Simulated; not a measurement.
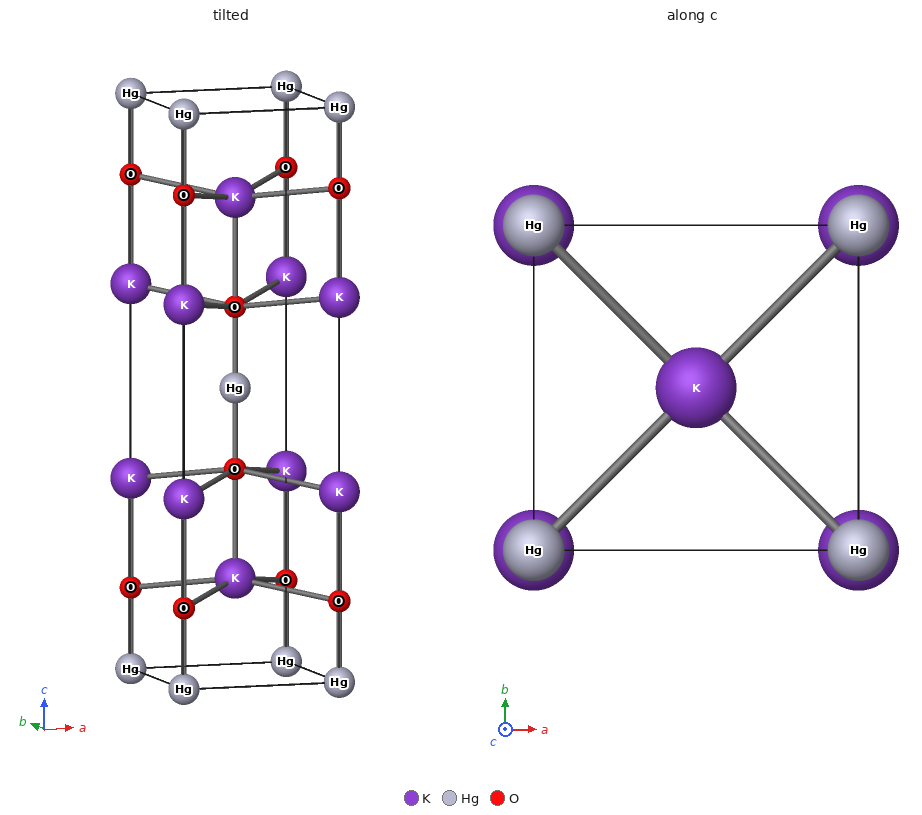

View slightly off an axis and along the c axis, drawn as a ball-and-stick model. One conventional unit cell is framed, with atoms on its boundary repeated. Cell: a = 3.90 Å, b = 3.90 Å, c = 13.77 Å, α = 90.00°, β = 90.00°, γ = 90.00°.

Where the cell comes from: a structure as deposited in the Crystallography Open Database, scaled to 97.5 % of the listed volume. No relaxation was applied. A calculation with the program used it as input.

**What structure is drawn here?**

Formula: K₂HgO₂. Space group I4/mmm (No. 139), lattice body-centred tetragonal. Atoms per cell: 10 (4 K, 2 Hg, 4 O). K is coordinated by five O in a distorted square pyramidal arrangement at about 2.6 to 2.8 Å. The coordination shell of Hg holds two O in a linear arrangement at about 1.9 Å. Around each O lie five K and one Hg in a distorted octahedral arrangement (about 2.6 to 2.8 Å to K, 1.9 Å to Hg). With all bonds counted the structure is a three-dimensional framework. Leaving out the bonds to K, what remains is separate HgO2 groups.

All computed values are from the program, DFT, PAW plane waves, PBE. Settings: cutoff 420 eV, k-points about 0.24 Å⁻¹ apart, Gaussian smearing of 0.051 eV, no spin polarisation.

**Does it come out as a metal, or with a gap?**

A semiconductor at this level, with a gap of 2.30 eV on the k-mesh.

**How are the electrons shared out in a Bader analysis?**

K +0.81 e; Hg +0.62 e; O -1.12 e.

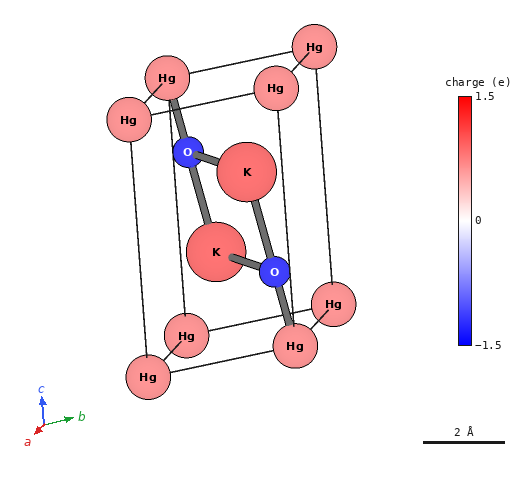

The atoms coloured by those charges. The run's cell of 5 atoms is drawn, so axes and origin can differ from the first picture.

**Can this geometry be taken as optimised?**

No. The largest force is 0.75 eV/Å, on O. The pressure is 3.6 GPa, so the cell would expand. The stress isn't hydrostatic: its largest component is 6.9 GPa in size.

The run behind this (5 atoms in its input) took 31 s of wall time on one thread (processor not recorded). The program was a development build.
